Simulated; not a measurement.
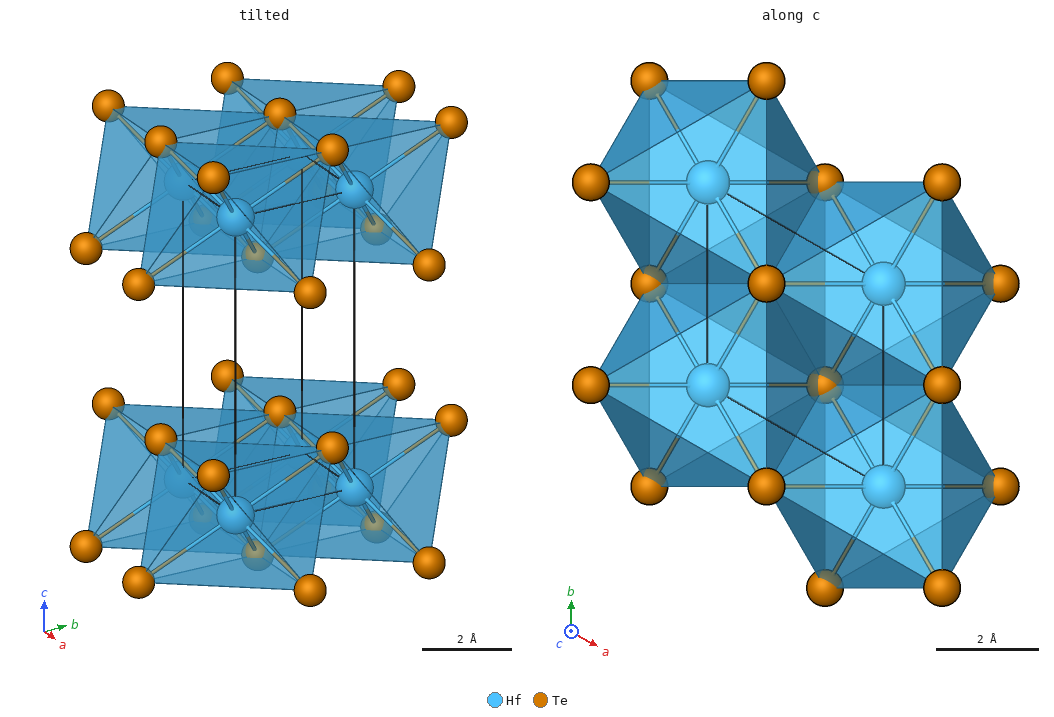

Crystal structure, polyhedral style, seen slightly off an axis and along the c axis. The conventional unit cell is drawn as a box. Some atoms of the next cells are drawn as well. Cell: a = 3.986 Å, b = 3.986 Å, c = 6.915 Å, α = 90.00°, β = 90.00°, γ = 120.00°.

Describe the arrangement of the atoms.

- Composition: HfTe₂.
- Its lattice is primitive hexagonal, its space group P-3m1 (No. 164).
- The prototype is cadmium iodide (CdI₂, 1T) type.
- The cell comprises 1 formula unit: 1 Hf, 2 Te.
- The polyhedra are HfTe6 octahedra; they share edges.
- The Hf atoms are each bonded to six Te in a distorted octahedral arrangement at about 2.7 Å. The neighbours of Te are three Hf in a trigonal pyramidal arrangement at about 2.7 Å.
- The bonds build HfTe2 layers parallel to (001).

Origin of the cell: a structure listed in the Materials Project. The cell was then strained or its atoms displaced on purpose. The program was used for an electronic-structure calculation on it.

At this level of theory the cell isn't at rest (compressed, at 16 GPa and forces up to 3.7 eV/Å), so its distances can differ from those at equilibrium, the more so the softer the solid.

Cost: the PBE single point behind this (3 atoms in its input) took 38 s (wall time) on one thread (processor not recorded). Launch command: `dft run input.yaml --threads 1 --pin off --max-ram 1331MiB --backend cpu --events-out ev --progress --plain --runs-dir out`. The program was a development build.
